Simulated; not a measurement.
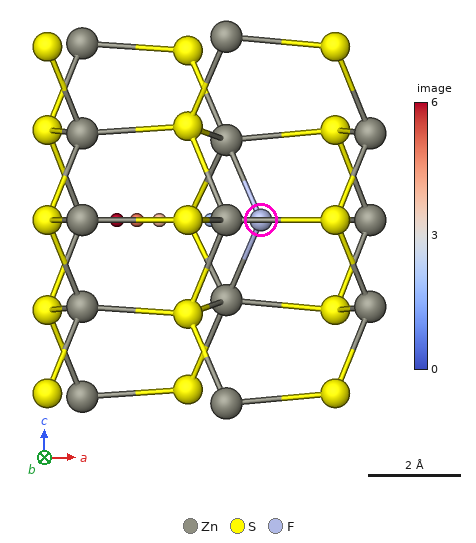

NEB run on a defect cell of composition Zn$_{6}$S$_{6}$F (cell charge −1) (13 atoms in the cell). Images are numbered from 0 (start) to 6 (end). The start is drawn whole; smaller spheres mark the moving atoms (F) in the later images, joined by lines and coloured by the number of the image. Style: ball-and-stick. Shown: the atoms within 5.8 Å of the middle of the path, along the b axis. The moving atom is ringed, with any periodic copies. Bonds to atoms that aren't drawn are left out.

All numbers below come from an electronic-structure code, DFT PBE, scalar-relativistic, plane waves, PAW. Set-up: plane-wave cutoff 420 eV; k-point mesh 2 × 2 × 2; Gaussian smearing 0.02 eV; 5 movable images; climbing image.

Describe the path and its energy.

Answer. The F atom travels furthest, 3.15 Å from end to end, along −a, on a straight line. At the highest image its nearest neighbour (Zn) is 2.15 Å away, against 2.16 Å at the start, and the surrounding atoms stand up to 0.23 Å off the mean of their end positions. The two ends have the same energy, and the highest point, image 3, lies 0.90 eV above the start. The band converged in 4 iterations. The largest component of the band force went from 2.3 to 0.04 eV/Å. The climbing image converged on the top of the path. Its curvatures weren't checked.

Limits of the set-up: the periodic images lie only 6.3 Å apart, so the values are limited by the cell's size; the cell is charged, on a uniform background, and energies carry no finite-size correction.

The run took 78 s on 4 threads of Arm Neoverse V1, on a shared host, peak memory 1.3 GiB.
